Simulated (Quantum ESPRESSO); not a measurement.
# Energy of TiNi along an even scaling of the cell

System: TiNi (P2₁/m, 4 atoms in the cell).
Method: Kohn-Sham DFT of a periodic cell, PBEsol, GBRV 1.5 PBEsol, spin-polarised (Quantum ESPRESSO 7.5).

The 7 runs differ only in the geometry, by an even scaling of the cell at fixed fractional positions. The structure derives from an entry of the Crystallography Open Database.

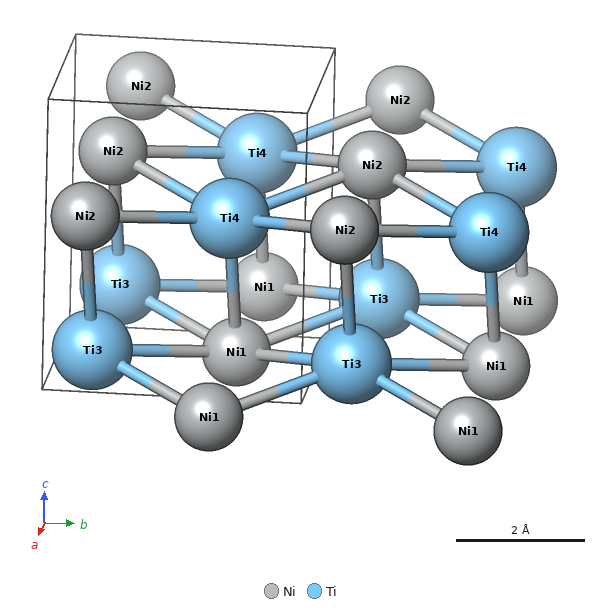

Figure 1. The structure of run 4 (ball-and-stick view of the cell of the calculation, repeated 2 × 2 × 1, seen at an oblique angle; atoms are numbered from 1 in the order of the input). An atom can appear more than once, as a periodic image.

**Input of run 4**
```
&CONTROL
  calculation = 'scf'
  prefix = 'pwscf'
  outdir = './tmp'
  pseudo_dir = './pseudo'
  tprnfor = .true.
  tstress = .true.
  disk_io = 'nowf'
/
&SYSTEM
  ibrav = 0
  nat = 4
  ntyp = 2
  ecutwfc = 45
  ecutrho = 360
  nbnd = 43
  occupations = 'smearing'
  smearing = 'fd'
  degauss = 0.00367493
  nspin = 2
  starting_magnetization(1) = 0.0556
  starting_magnetization(2) = 0.0833
/
&ELECTRONS
  conv_thr = 8d-10
  electron_maxstep = 120
  mixing_beta = 0.3
/
ATOMIC_SPECIES
Ni    58.6934 ni_pbesol_v1.4.uspp.F.UPF
Ti    47.8670 ti_pbesol_v1.4.uspp.F.UPF
CELL_PARAMETERS angstrom
   2.8837000000    0.0000000000    0.0000000000
   0.0000000000    4.1062000000    0.0000000000
  -0.6445746915    0.0000000000    4.6226773873
ATOMIC_POSITIONS crystal
Ni     0.0387000000    0.7500000000    0.1748000000
Ni     0.9613000000    0.2500000000    0.8252000000
Ti     0.5887000000    0.2500000000    0.2816000000
Ti     0.4113000000    0.7500000000    0.7184000000
K_POINTS automatic
9 7 6 0 0 0
```

Command:
```bash
OMP_NUM_THREADS=1 mpirun -n 2 pw.x -nk 2 -in pw.in > pw.out
```

Lattice vectors (Å) and fractional positions of run 4:
```
   2.883700    0.000000    0.000000
   0.000000    4.106200    0.000000
  -0.644575    0.000000    4.622677
Ni  0.038700  0.750000  0.174800
Ni  0.961300  0.250000  0.825200
Ti  0.588700  0.250000  0.281600
Ti  0.411300  0.750000  0.718400
```

Run 5 differs from it as follows:
```diff
-   2.8837000000    0.0000000000    0.0000000000
-   0.0000000000    4.1062000000    0.0000000000
-  -0.6445746915    0.0000000000    4.6226773873
+   2.9027979076    0.0000000000    0.0000000000
+   0.0000000000    4.1333941700    0.0000000000
+  -0.6488435225    0.0000000000    4.6532920370
```

**Results, with one run withheld**

```tsv
run	volume per atom (Å³)	free energy per atom, from the lowest run given (meV)	pressure (GPa)
1	12.863	4.98	4.80
2	13.137	0.00	0.80
3	13.411	1.44	−2.73
4	13.684	8.63	−5.95
5	13.958	?	?
6	14.232	37.97	−11.33
7	14.505	59.09	−13.63
```

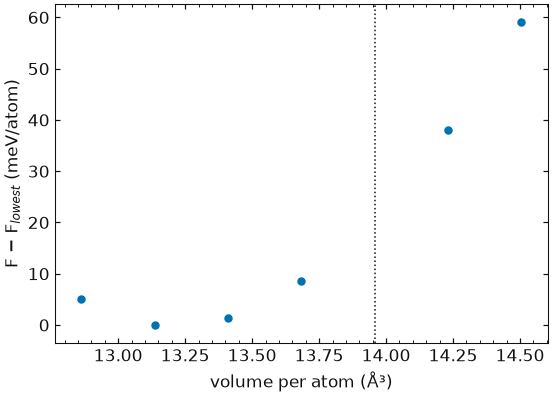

Figure 2. Free energy per atom of the runs given; the dotted line marks run 5.

What should run 5 give?

A cubic polynomial in V^(−2/3) (the Birch–Murnaghan form), fitted to the 6 runs given, misses them by at most 0.02 meV per atom. With x = V^(−2/3) − 0.17535 Å⁻², it reads F = 6.4173 − 3664.6 x + 5.0558e+05 x² + 2.8039e+05 x³ (meV per atom). At run 5 it gives 20.97 meV per atom, and the run itself gives 20.98. The slope of the fit gives a pressure −dF/dV of −8.63 GPa there, and the run prints −8.77 GPa. The two needn't agree exactly: the fit is approximate, and the printed stress carries an error of its own. The fit has its minimum at 13.209 Å³ per atom, where V d²F/dV² gives 176 GPa. Cell shape and fractional positions are held, so this is the stiffness under even scaling; the relaxed bulk modulus wasn't computed.

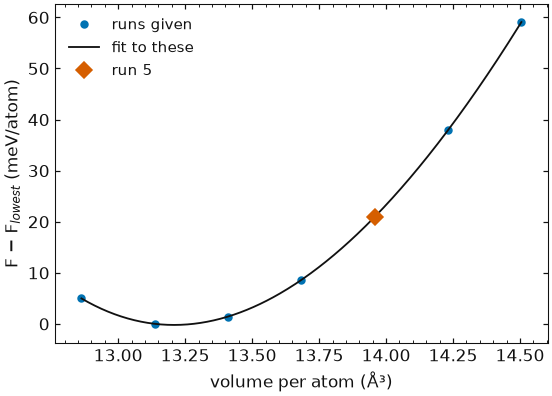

Figure 3. The fit and the withheld run.

**Some lines of the output (run 5)**
```
[...]
     total energy              =    -924.57920487 Ry
     total energy              =    -924.57926976 Ry
     total energy              =    -924.57935828 Ry
     total energy              =    -924.57934288 Ry
     total energy              =    -924.57934673 Ry
     total energy              =    -924.57934806 Ry
     total energy              =    -924.57934811 Ry
     total energy              =    -924.57934813 Ry
     total energy              =    -924.57934814 Ry
     the Fermi energy is    15.2352 ev
!    total energy              =    -924.57934814 Ry
     The total energy is F=E-TS. E is the sum of the following terms:
     Computing stress (Cartesian axis) and pressure
          total   stress  (Ry/bohr**3)                   (kbar)     P=      -87.72
```

Notes on the run: negative rho.

Time and hardware: 7 timed runs behind this (PBEsol single point; inputs of 4 atoms) took 5.1 to 6.1 min of wall time each (median 5.6 min), on 2 MPI ranks of Arm Neoverse V1. The hosts were shared, so the times are rough.
